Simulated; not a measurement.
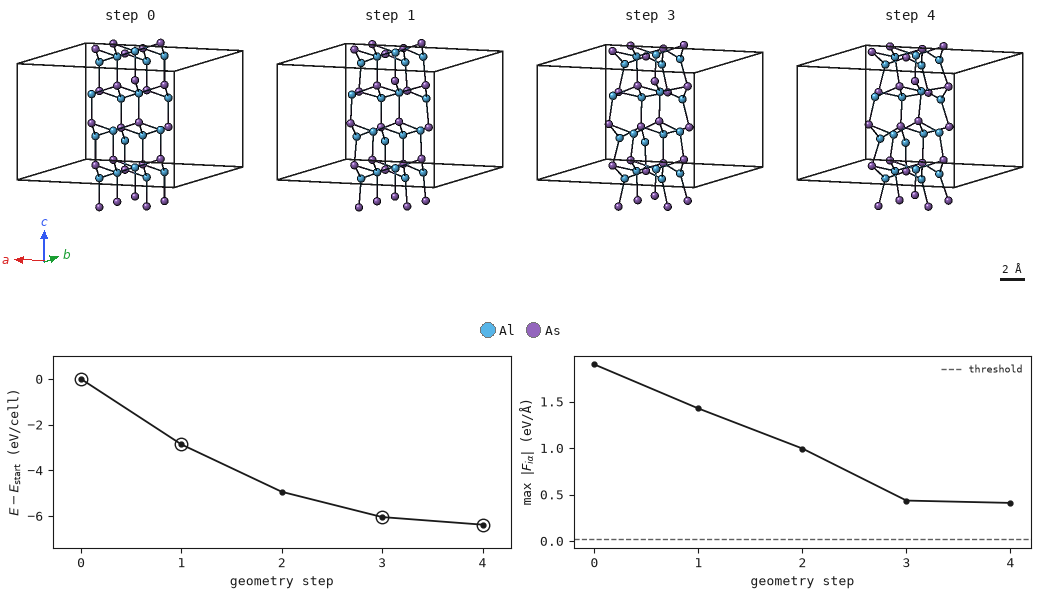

Frames of a relaxation of a wire of composition AlAs, marked on the history of the run. A ball-and-stick model of the cell of the calculation, with the vacuum cut short, seen from a free direction.

Case: wire along [1 1 1], 28 atoms a period.

The calculation used an electronic-structure code, DFT PBE, scalar-relativistic, plane waves, PAW.

The input:
```yaml
crystal:
  lattice:
    - [16.0, 0.0, 0.0]
    - [0.0, 17.4, 0.0]
    - [0.0, 0.0, 9.9205170998]
  atoms:
    - { symbol: Al, position: [0.5730715095, 0.5, 0.0], spin: 0.3 }
    - { symbol: Al, position: [0.4269284905, 0.2672394169, 0.3333333333], spin: 0.3 }
    - { symbol: Al, position: [0.4269284905, 0.7327605831, 0.3333333333], spin: 0.3 }
    - { symbol: Al, position: [0.2807854714, 0.5, 0.6666666667], spin: 0.3 }
    - { symbol: As, position: [0.646143019, 0.6163802916, 0.0833333333], spin: 0.3 }
    - { symbol: As, position: [0.5, 0.3836197084, 0.4166666667], spin: 0.3 }
    - { symbol: As, position: [0.353856981, 0.6163802916, 0.75], spin: 0.3 }
    - { symbol: Al, position: [0.5730715095, 0.2672394169, 0.0], spin: 0.3 }
    - { symbol: Al, position: [0.5730715095, 0.7327605831, 0.0], spin: 0.3 }
    - { symbol: Al, position: [0.4269284905, 0.5, 0.3333333333], spin: 0.3 }
    - { symbol: Al, position: [0.7192145286, 0.5, 0.6666666667], spin: 0.3 }
    - { symbol: As, position: [0.646143019, 0.3836197084, 0.0833333333], spin: 0.3 }
    - { symbol: As, position: [0.5, 0.6163802916, 0.4166666667], spin: 0.3 }
    - { symbol: As, position: [0.353856981, 0.3836197084, 0.75], spin: 0.3 }
    - { symbol: Al, position: [0.353856981, 0.3836197084, 0.0], spin: 0.3 }
    - { symbol: Al, position: [0.646143019, 0.3836197084, 0.3333333333], spin: 0.3 }
    - { symbol: Al, position: [0.5, 0.6163802916, 0.6666666667], spin: 0.3 }
    - { symbol: As, position: [0.4269284905, 0.5, 0.0833333333], spin: 0.3 }
    - { symbol: As, position: [0.7192145286, 0.5, 0.4166666667], spin: 0.3 }
    - { symbol: As, position: [0.5730715095, 0.2672394169, 0.75], spin: 0.3 }
    - { symbol: As, position: [0.5730715095, 0.7327605831, 0.75], spin: 0.3 }
    - { symbol: Al, position: [0.353856981, 0.6163802916, 0.0], spin: 0.3 }
    - { symbol: Al, position: [0.646143019, 0.6163802916, 0.3333333333], spin: 0.3 }
    - { symbol: Al, position: [0.5, 0.3836197084, 0.6666666667], spin: 0.3 }
    - { symbol: As, position: [0.4269284905, 0.2672394169, 0.0833333333], spin: 0.3 }
    - { symbol: As, position: [0.4269284905, 0.7327605831, 0.0833333333], spin: 0.3 }
    - { symbol: As, position: [0.2807854714, 0.5, 0.4166666667], spin: 0.3 }
    - { symbol: As, position: [0.5730715095, 0.5, 0.75], spin: 0.3 }
basis:
  ecutwfc: 420
kpoints:
  mp_grid: { grid: [1, 1, 4] }
hamiltonian:
  xc: pbe
scf:
  occupations: { method: gaussian, width: 0.05 }
  lower_state_search: "off"
output:
  forces: true
  stress: true
  eigenvalues: true
  populations: true
  write_density: true
  write_potential: true
  elf: true
  volumetric_format: npy
magnetization:
  spin_polarized: true
relax:
  adjacent_minimum: "off"
  f_tol: 0.02
  max_steps: 45
  cell: { fix: [a, b, alpha, beta, gamma], stress_tol: 0.03 }
```

Launched with:
```bash
dft run input.yaml --threads 4 --pin off --max-ram 11264MiB --backend cpu --events-out ev --progress --plain --runs-dir out
```

### Describe the path.

The run was cut off at its time limit before it had confirmed the relaxation, so the last structure need not be the relaxed one. The energy falls by 6.379 eV per cell of the calculation in 4 geometry steps. Largest force component: 1.9 eV/Å at the start, 0.41 eV/Å at the end. The atom that moves furthest relative to the centre of the atoms is Al4 (0.70 Å). By element the largest moves are Al 0.70 Å, As 0.37 Å. Along the periodic axis the drawn cell goes c 9.921 → 9.730 Å (−1.9 %). Among the contacts that change: Al1–As18 2.480 → 2.622 Å, Al8–As20 2.480 → 2.414 Å, As13–Al17 2.480 → 2.539 Å, Al2–As25 2.480 → 2.432 Å. Bond angles that change, for instance: Al8–As25–Al15 109.5° → 77.3°, As7–Al4–As14 109.5° → 139.1°, As12–Al8–As25 109.5° → 137.0°. The run took 14 min on 4 threads of Arm Neoverse V2, on a shared host, peak memory 6.7 GiB. From step 0 to 1: Al atoms move most (0.20 Å), energy −2.865 eV per cell of the calculation. From step 1 to 3: Al atoms move most (0.38 Å), energy −3.180 eV per cell of the calculation. From step 3 to 4: Al11 moves most (0.20 Å), energy −0.333 eV per cell of the calculation.
